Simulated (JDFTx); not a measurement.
Single-point calculation of SiC

SiC (P6₃mc, 4 atoms in the cell), computed with Kohn-Sham DFT of a periodic cell, PBE, PseudoDojo-SR-PBE-0.5-standard, no spin polarisation (JDFTx 1.7.0 (patched build)).

The structure derives from an entry of the Crystallography Open Database.

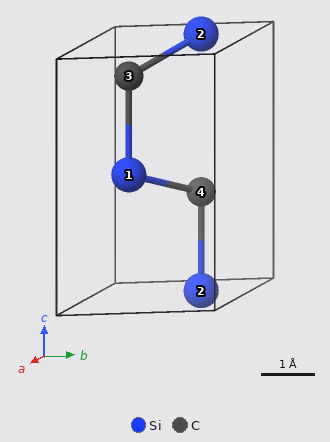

**Figure 1.** The structure (ball-and-stick view of the cell of the calculation, seen slightly off an axis; atoms are numbered from 1 in the order of the input). Near neighbours in the crystal (not all of them lie inside the picture): Si has 4 C at 1.87 to 1.94 Å; C has 4 Si at 1.87 to 1.94 Å.

The input
```
include SiC.lattice
coords-type Lattice
include SiC.ionpos

ion-species pseudo/Si.upf
ion-species pseudo/C.upf
elec-cutoff 41 328
elec-ex-corr gga-PBE
kpoint-folding 10 10 5
elec-smearing Fermi 0.0018374661
elec-n-bands 14
electronic-SCF nIterations 100 energyDiffThreshold 1e-09
electronic-minimize nIterations 30 energyDiffThreshold 1e-7
converge-empty-states yes
forces-output-coords Cartesian

dump-name run.$VAR
dump End Ecomponents EigStats BandEigs Kpoints Forces Stress ElecDensity Dtot KEdensity
```

File SiC.lattice
```
lattice \
    5.8127975593    -2.9063987797     0.0000000000 \
    0.0000000000     5.0340303534     0.0000000000 \
    0.0000000000     0.0000000000     9.5393374771
```

File SiC.ionpos
```
ion Si     0.6666666667     0.3333333333     0.5000000000 1
ion Si     0.3333333333     0.6666666667     0.0000000000 1
ion C      0.6666666667     0.3333333333     0.8850000000 1
ion C      0.3333333333     0.6666666667     0.3850000000 1
```

Command:
```bash
jdftx -c 1 -i SiC.in -o SiC.out
```

The program's output
```
*************** JDFTx 1.7.0 (patched build) ***************

Input parsed successfully to the following command list (including defaults):
[... the input with its defaults ...]

---------- Setting up symmetries ----------

Found 24 point-group symmetries of the bravais lattice
Found 12 space-group symmetries with basis
Applied RMS atom displacement 3.35602e-10 bohrs to make symmetries exact.

---------- Initializing the Grid ----------
R =
[       5.8128      -2.9064            0  ]
[            0      5.03403            0  ]
[            0            0      9.53934  ]
unit cell volume = 279.138
G =
[    1.08092   0.624071         -0  ]
[          0    1.24814          0  ]
[          0         -0   0.658661  ]
Minimum fftbox size, Smin = [  48  48  80  ]
Chosen fftbox size, S = [  48  48  80  ]

---------- Initializing tighter grid for wavefunction operations ----------
R =
[       5.8128      -2.9064            0  ]
[            0      5.03403            0  ]
[            0            0      9.53934  ]
unit cell volume = 279.138
G =
[    1.08092   0.624071         -0  ]
[          0    1.24814          0  ]
[          0         -0   0.658661  ]
Minimum fftbox size, Smin = [  36  36  56  ]
Chosen fftbox size, S = [  36  36  56  ]

---------- Exchange Correlation functional ----------
Initalized PBE GGA exchange.
Initalized PBE GGA correlation.

---------- Setting up pseudopotentials ----------
Width of ionic core gaussian charges (only for fluid interactions / plotting) set to 0

Reading pseudopotential file 'pseudo/Si.upf':
  'Si' pseudopotential, 'PBE' functional
  Generated using ONCVPSP code by D. R. Hamann
  4 valence electrons, 2 orbitals, 6 projectors, 1001 radial grid points, with lMax = 2
    3S    l: 0   occupation:  2.0   eigenvalue: -0.397365
    3P    l: 1   occupation:  2.0   eigenvalue: -0.149981
  Core radius for overlap checks: 1.86 bohrs.

Reading pseudopotential file 'pseudo/C.upf':
  'C' pseudopotential, 'PBE' functional
  Generated using ONCVPSP code by D. R. Hamann
  4 valence electrons, 2 orbitals, 4 projectors, 1001 radial grid points, with lMax = 1
    2S    l: 0   occupation:  2.0   eigenvalue: -0.505335
    2P    l: 1   occupation:  2.0   eigenvalue: -0.194238
  Core radius for overlap checks: 1.21 bohrs.

Initialized 2 species with 4 total atoms.

Folded 1 k-points by 10x10x5 to 500 k-points.

---------- Setting up k-points, bands, fillings ----------
Adding inversion symmetry to k-mesh for non-inversion-symmetric unit cell.
Reduced to 42 k-points under symmetry.
Computing the number of bands and number of electrons
Calculating initial fillings.
nElectrons:  16.000000   nBands: 14   nStates: 42

----- Setting up reduced wavefunction bases (one per k-point) -----
average nbasis = 3499.894 , ideal nbasis = 3500.169

---------- Setting up ewald sum ----------
Optimum gaussian width for ewald sums = 2.069378 bohr.
Real space sum over 1089 unit cells with max indices [  5  5  4  ]
Reciprocal space sum over 2873 terms with max indices [  6  6  8  ]

---------- Allocating electronic variables ----------
Initializing wave functions:  linear combination of atomic orbitals
Si pseudo-atom occupations:   s ( 2 )  p ( 2 )
C pseudo-atom occupations:   s ( 2 )  p ( 2 )
	FillingsUpdate:  mu: +0.526522728  nElectrons: 16.000000
LCAOMinimize: Iter:   0  F: -19.0455141344736205  |grad|_K:  8.231e-03  alpha:  1.000e+00
	FillingsUpdate:  mu: +0.488587114  nElectrons: 16.000000
LCAOMinimize: Iter:   1  F: -19.2312045823467557  |grad|_K:  1.852e-04  alpha:  4.288e-01  linmin: -6.124e-01  cgtest:  9.104e-01
LCAOMinimize: Encountered beta<0, resetting CG.
[... 5 lines of inner loops ...]
LCAOMinimize: Iter:   4  F: -19.2313084023371985  |grad|_K:  1.550e-07  alpha:  7.930e-01  linmin: -6.411e-06  cgtest:  3.279e-03
	FillingsUpdate:  mu: +0.488223157  nElectrons: 16.000000
LCAOMinimize: Iter:   5  F: -19.2313084024112442  |grad|_K:  4.263e-08  alpha:  5.048e-01  linmin:  4.183e-03  cgtest: -7.855e-03
LCAOMinimize: Converged (|Delta F|<1.000000e-06 for 2 iters).

-------- Electronic minimization -----------
Will mix electronic density at each iteration.
	FillingsUpdate:  mu: +0.488223157  nElectrons: 16.000000
	FillingsUpdate:  mu: +0.407256893  nElectrons: 16.000000
SCF: Cycle:  0   F: -19.397637071046617   dF: -1.663e-01   |Residual|: 8.553e-02   |deigs|: 6.759e-02
	FillingsUpdate:  mu: +0.403232255  nElectrons: 16.000000
SCF: Cycle:  1   F: -19.401363496411488   dF: -3.726e-03   |Residual|: 4.710e-02   |deigs|: 4.685e-03
	FillingsUpdate:  mu: +0.403397469  nElectrons: 16.000000
SCF: Cycle:  2   F: -19.401677025225027   dF: -3.135e-04   |Residual|: 7.857e-03   |deigs|: 1.573e-03
	FillingsUpdate:  mu: +0.404481180  nElectrons: 16.000000
SCF: Cycle:  3   F: -19.401749932766897   dF: -7.291e-05   |Residual|: 5.748e-03   |deigs|: 1.082e-03
	FillingsUpdate:  mu: +0.404388573  nElectrons: 16.000000
SCF: Cycle:  4   F: -19.401766137489730   dF: -1.620e-05   |Residual|: 1.377e-03   |deigs|: 2.297e-04
	FillingsUpdate:  mu: +0.404452571  nElectrons: 16.000000
SCF: Cycle:  5   F: -19.401767132240362   dF: -9.948e-07   |Residual|: 1.105e-03   |deigs|: 1.182e-04
	FillingsUpdate:  mu: +0.404518231  nElectrons: 16.000000
SCF: Cycle:  6   F: -19.401768355870242   dF: -1.224e-06   |Residual|: 2.409e-04   |deigs|: 8.473e-05
	FillingsUpdate:  mu: +0.404529633  nElectrons: 16.000000
SCF: Cycle:  7   F: -19.401768490514794   dF: -1.346e-07   |Residual|: 6.565e-05   |deigs|: 4.189e-05
	FillingsUpdate:  mu: +0.404531684  nElectrons: 16.000000
SCF: Cycle:  8   F: -19.401768527240797   dF: -3.673e-08   |Residual|: 2.003e-05   |deigs|: 3.344e-05
	FillingsUpdate:  mu: +0.404536042  nElectrons: 16.000000
SCF: Cycle:  9   F: -19.401768542701877   dF: -1.546e-08   |Residual|: 1.542e-05   |deigs|: 3.664e-05
	FillingsUpdate:  mu: +0.404536501  nElectrons: 16.000000
SCF: Cycle: 10   F: -19.401768547260648   dF: -4.559e-09   |Residual|: 2.082e-05   |deigs|: 3.095e-05
	FillingsUpdate:  mu: +0.404534438  nElectrons: 16.000000
SCF: Cycle: 11   F: -19.401768549905913   dF: -2.645e-09   |Residual|: 3.921e-06   |deigs|: 3.598e-05
	FillingsUpdate:  mu: +0.404534071  nElectrons: 16.000000
SCF: Cycle: 12   F: -19.401768550538218   dF: -6.323e-10   |Residual|: 1.636e-06   |deigs|: 2.904e-05
	FillingsUpdate:  mu: +0.404533900  nElectrons: 16.000000
SCF: Cycle: 13   F: -19.401768550820556   dF: -2.823e-10   |Residual|: 1.014e-06   |deigs|: 4.004e-05
SCF: Converged (|Delta E|<1.000000e-09 for 2 iters).

Setting wave functions to eigenvectors of Hamiltonian
Converging empty states (this may take a while):
EmptyStates: None of the convergence criteria satisfied.
|deigs|: 3.711e-04

# Stress tensor in Cartesian coordinates [Eh/a0^3]:
[ -0.000180366            0            0  ]
[            0 -0.000180366            0  ]
[            0            0  -1.2511e-05  ]

# Ionic positions in lattice coordinates:
ion Si   0.666666666666667   0.333333333333333   0.500000000000000 1
ion Si   0.333333333333333   0.666666666666667   0.000000000000000 1
ion C   0.666666666666667   0.333333333333333   0.885000000000000 1
ion C   0.333333333333333   0.666666666666667   0.385000000000000 1

# Forces in Cartesian coordinates:
force Si   0.000000000000000  -0.000000000000000   0.014771994078907 1
force Si   0.000000000000000   0.000000000000000   0.014771994078907 1
force C  -0.000000000000000  -0.000000000000000  -0.014771665205883 1
force C   0.000000000000000   0.000000000000000  -0.014771665205883 1

# Energy components:
   Eewald =      -20.8945946025858653
       EH =        2.3738219630939712
     Eloc =       -6.7675990303332076
      Enl =        0.5172255901126553
      Exc =       -7.5627895146640602
 Exc_core =        1.1364993495173057
       KE =       11.7956676940386629
-------------------------------------
     Etot =      -19.4017685508205382
       TS =        0.0000000000000187
-------------------------------------
        F =      -19.4017685508205560

IonicMinimize: Iter:   0  F: -19.401768550820556  |grad|_K:  8.529e-03
IonicMinimize: None of the convergence criteria satisfied after 0 iterations.

#--- Lowdin population analysis ---
# oxidation-state Si +1.109 +1.109
# oxidation-state C -1.035 -1.035

Dumping 'run.eigStats' ...
	eMin: -0.217985 at state 0 ( [ +0.000000 +0.000000 +0.000000 ] spin 0 )
	HOMO: +0.360045 at state 0 ( [ +0.000000 +0.000000 +0.000000 ] spin 0 )
	mu  : +0.404534
	LUMO: +0.451518 at state 39 ( [ +0.300000 +0.300000 +0.000000 ] spin 0 )
	eMax: +0.759439 at state 17 ( [ +0.000000 +0.500000 +0.400000 ] spin 0 )
	HOMO-LUMO gap: +0.091473
	Optical gap  : +0.150144 at state 15 ( [ +0.000000 +0.500000 +0.000000 ] spin 0 )
WARNING: the last solve of the electrons (or of bands or displaced states from it) ended unconverged.
Done!
```

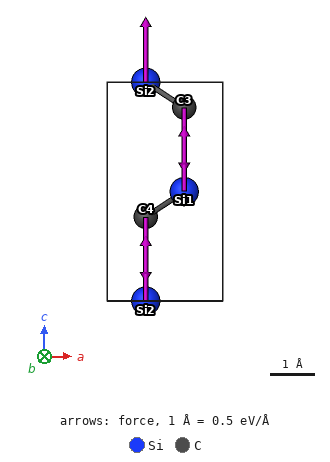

**Figure 2.** Forces on the atoms as pink arrows (ball-and-stick view of the cell of the calculation, along the b axis; atoms are numbered from 1 in the order of the input). The largest act on Si1, Si2 (0.76 eV/Å); C3, C4 (0.76 eV/Å). The geometry is not a stationary point of this energy.

Results in brief

```csv
quantity,value
outcome,converged
space group (tolerance 0.01 Å),P6₃mc (186)
electrons treated,16
free energy,−527.9490 eV
gap on the k-point mesh,2.49 eV
pressure,3.66 GPa
largest force (length of the vector),0.760 eV/Å
hardware,"1 thread of Arm Neoverse V2, 24 GiB of memory available, shared host"
wall time,93 s
peak memory,0.2 GiB
```

Notes

Notes on the run: WARNING: the last solve of the electrons (or of bands or displaced states from it) ended unconverged.
